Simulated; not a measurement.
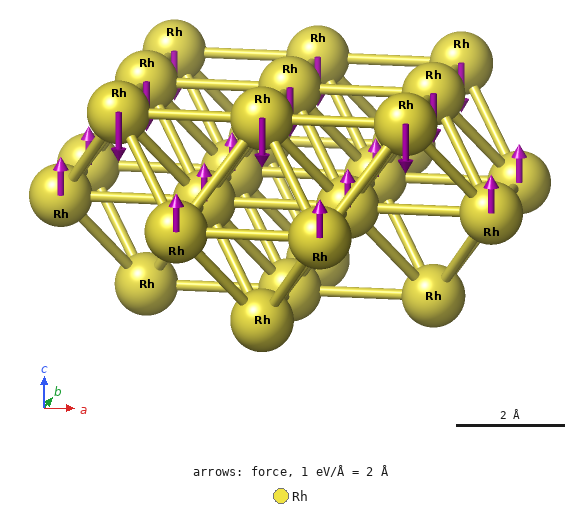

Starting geometry of a slab of composition Rh (cut from the Fm-3m phase) with the computed forces as purple arrows. A ball-and-stick model of the atoms within 5.0 Å of the atom that moves most (axes of the 1 × 3 repeat of the cell, outlined in the plane, without the vacuum), seen from a free direction.

Case: flat (0 0 1) slab. 12 atoms are held fixed.

The calculation used an electronic-structure code, DFT PBE, scalar-relativistic, plane waves, PAW. Set-up: plane-wave cutoff 420 eV; k-point mesh 2 × 12 × 1; occupations gaussian; smearing width 0.1 eV; no spin polarisation; dipole correction; atoms relaxed in a fixed cell; force threshold 0.02 eV/Å; at most 45 steps.

> Is this structure relaxed? If not, where do the atoms go?

It isn't relaxed: the largest force vector, on Rh atoms, is 0.47 eV/Å. The final displacements follow the starting forces only in part (cosine between the two patterns 0.78). Over 2 accepted moves (3 points after the start) the energy falls by 0.101 eV per cell of the calculation. Largest force component left free by the constraints: 0.47 eV/Å at the start, 0.0056 eV/Å at the end. 1 step only repeated the SCF at the same geometry. The largest moves, 0.071 Å, are those of Rh atoms. The cell stays as it was. Some distances before and after: Rh–Rh 2.708 → 2.659 Å. Cost: 11 min on 4 threads of Intel(R) Xeon(R) Processor @ 2.50GHz (Skylake/Cascade Lake), on a shared host, peak memory 4.8 GiB.
